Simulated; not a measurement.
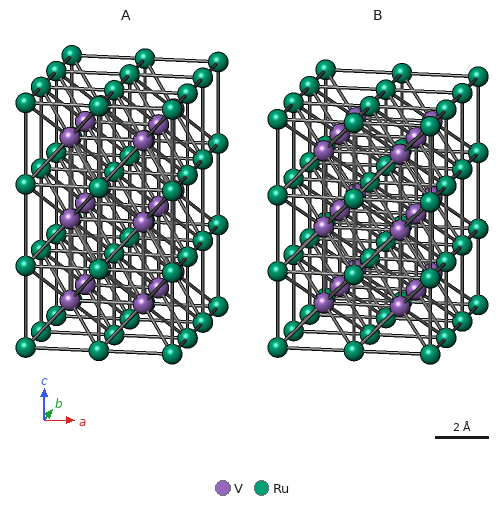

Two geometries of solid VRu (set up in Pm-3m): one is the relaxed structure, the other was perturbed away from it. The picture is a ball-and-stick view of the cell of the calculation, repeated 2 × 3 × 3 with one cell outlined, seen slightly off an axis.

All numbers below come from DFT PBEsol, scalar-relativistic, plane waves, PAW. (plane-wave cutoff 420 eV; k-point mesh 14 × 14 × 14; occupations gaussian; smearing width 0.1 eV; collinear spin)

Which is the distorted one, and what does the distortion cost?

Answer. Structure A is the perturbed one. Biaxial strain in the a–b plane, −4.0 %, is applied. The c axis and the atoms are relaxed. It costs 26.3 meV per atom. The pressure goes from 0.0 to 4.7 GPa. The principal stresses (compression positive) are 0.0 GPa along c and 7.0 GPa across it. The absolute magnetisation per cell goes from 0.33 to 0.00 μB (net moment 0.30 and 0.00 μB). It is metallic before and after. The volume changes by −1.2 %, with a = b 2.971 → 2.852 Å (−4.0 %), c 2.971 → 3.185 Å (+7.2 %). No atom moves by more than 0.005 Å relative to the cell. Some distances before and after: V–V 2.971 → 2.852 to 3.185 Å, Ru–Ru 2.971 → 2.852 to 3.185 Å. The space group (tolerance 0.01 Å) goes from Pm-3m (No. 221) to P4/mmm (No. 123).

Wall times with 2 atoms in the input, where recorded: PBEsol single point, 15 s; PBEsol cell relaxation, 2.3 min. They ran on one thread (processor not recorded). The times give a sense of scale, and aren't a controlled comparison. The program was a development build.
